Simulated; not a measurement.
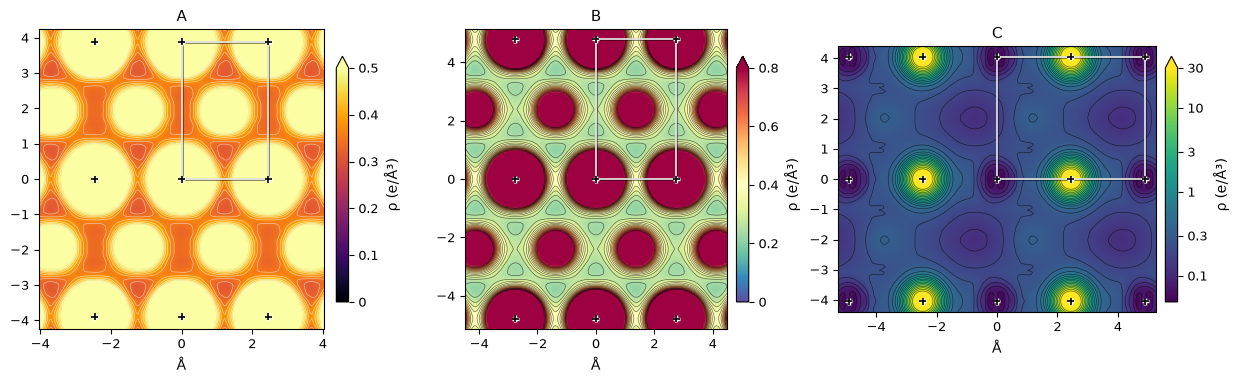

The valence electron density of 3 systems, each on a plane through atoms (crosses mark nuclei in the plane).

Level of theory: DFT PBE, scalar-relativistic, plane waves, PAW.

System 1: Fe, the (100) plane of the conventional cell. Space group P6₃/mmc; a structure from a database of computed crystals, not necessarily the ambient phase; computed without spin polarisation.

System 2: Al₃Ni₂, the (11̄0) plane of the conventional cell. Space group P-3m1; a structure from a database of computed crystals, not necessarily the ambient phase; computed without spin polarisation.

System 3: Pt, the (010) plane of the conventional cell. Space group P6₃/mmc; a structure from a database of computed crystals, not necessarily the ambient phase.

```
Pt
1.0
     2.75854    0.00000    0.00000
    -1.37927    2.38897    0.00000
     0.00000    0.00000    4.78138
Pt
2
Direct
  0.66667 0.33333 0.75000
  0.33333 0.66667 0.25000
```

### Match each panel to its system.

Panel A is system 1, Fe: the plane holds Fe. Fe–Fe (2.46 Å): the density is about 0.38 e/Å³ at the midpoint. Panel B is system 3, Pt: the plane holds Pt. Pt–Pt (2.76 Å): ρ is about 0.39 e/Å³ halfway. Panel C is system 2, Al₃Ni₂: the plane holds Al and Ni. Al–Ni (2.45 Å): the density is about 0.32 e/Å³ at the midpoint.

Time and hardware: 3 timed runs behind this (PBE single point; inputs of 2 to 5 atoms) took 32 s to 2 min of wall time each, on one thread of Arm Neoverse N1 or Arm Neoverse V1. Launch command: `dft run input.yaml --threads 1 --pin off --max-ram 2560MiB --backend cpu --events-out ev --progress --plain --runs-dir out`. The hosts were shared, and the program was a development build.
